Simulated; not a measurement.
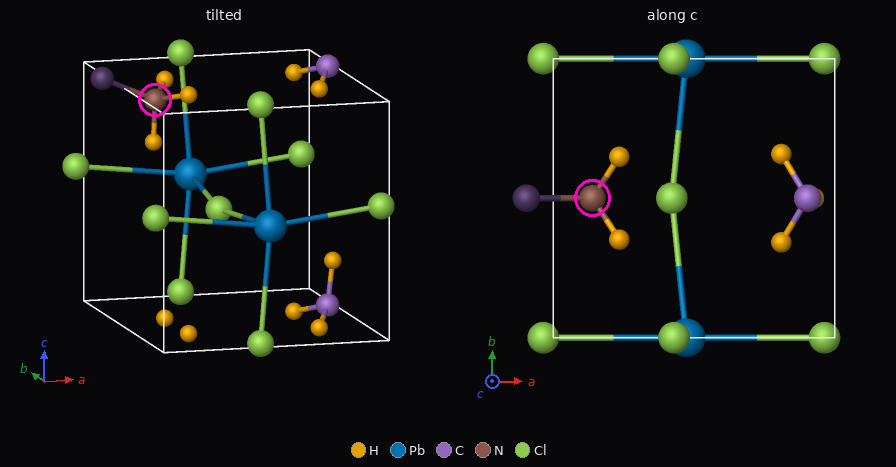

Structure drawing (ball-and-stick), viewed slightly off an axis and along the c axis. The conventional unit cell is outlined; an atom on or near a face, edge or corner is repeated at each equivalent position. The neighbours of the ringed atom that lie outside the box are added in fainter colours.

Cell: a = 5.73 Å, b = 5.69 Å, c = 5.87 Å, α = 90.00°, β = 91.58°, γ = 90.00°.

Question: Formula?

Answer: H$_{6}$PbCNCl$_{3}$. The cell holds 6 H, 1 Pb, 1 C, 1 N, 3 Cl, counting shared atoms by their share.

Question: Which atom does the ring mark, and what are its neighbours?

Answer: It is the only nitrogen atom in the cell, bonded to three H and one C in a distorted tetrahedral arrangement (about 1.0 Å to H, 1.5 Å to C).

Question: Give the space group.

Answer: Pm (No. 6).

Question: Describe the environment of the Cl atoms.

Answer: Two Pb at about 2.8 to 3.0 Å.

Starting structure: a structure listed in the Materials Project. It was relaxed at fixed volume with DFT PBE+D3(BJ), scalar-relativistic, plane waves, PAW.

Run time: the PBE+D3(BJ) fixed-volume relaxation behind this (12 atoms in its input) took 54 s (wall time) on 2 threads of Arm Neoverse V2, with a peak memory of 0.51 GiB. The host was shared with other jobs. The program was a development build.
